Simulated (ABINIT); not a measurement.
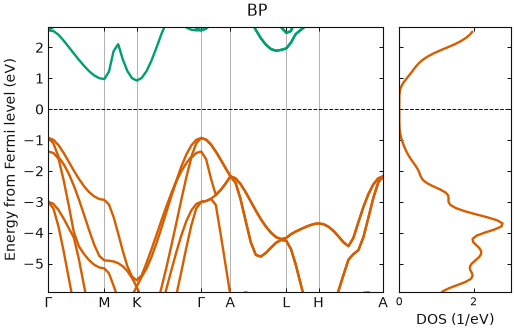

Write a caption that states what the plot shows.

Band structure and density of states of wurtzite BP, space group P6_3mc, 4 atoms in the cell (a = 3.188 Å, c = 5.290 Å (hexagonal axes)). ABINIT; TB-mBJ, JTH PAW LDA v2.0, no spin polarisation, no spin-orbit coupling, 10×10×5 k mesh, 653 eV cutoff. Energies are counted from the Fermi level. The path runs straight from each named point to the next. The DOS curve is built from the levels of the k mesh with Gaussians 0.55 eV wide, which also blur the band edges; ripples of that width can come from the mesh.

The bands leave a gap. The gap along this path is 1.86 eV and indirect, from the valence-band top at Γ to the conduction-band bottom at K; the smallest direct gap is 3.48 eV, at Γ. At M the lowest conduction band lies only 0.05 eV higher. Two bands meet at the valence-band top at Γ: it is doubly degenerate (spin aside). The direct gaps are 6.13 eV at L, 3.91 eV at M and 6.47 eV at K. Within the window shown, the tallest peak of the filled states lies 2.8 eV under the valence-band top, at about 2.8 states per eV and cell.

The constant c of TB-mBJ comes from the pseudo density here, which moves gaps by up to 0.3 eV between sets of potentials. The PAW data sets were made with another functional. The usual form of BP is zincblende.

The TB-mBJ band structure behind this (4 atoms in its input) took 6.7 min of wall time on one thread of Arm Neoverse V1. Command: `abinit run.abi > log 2>&1`. The host was shared with other jobs.
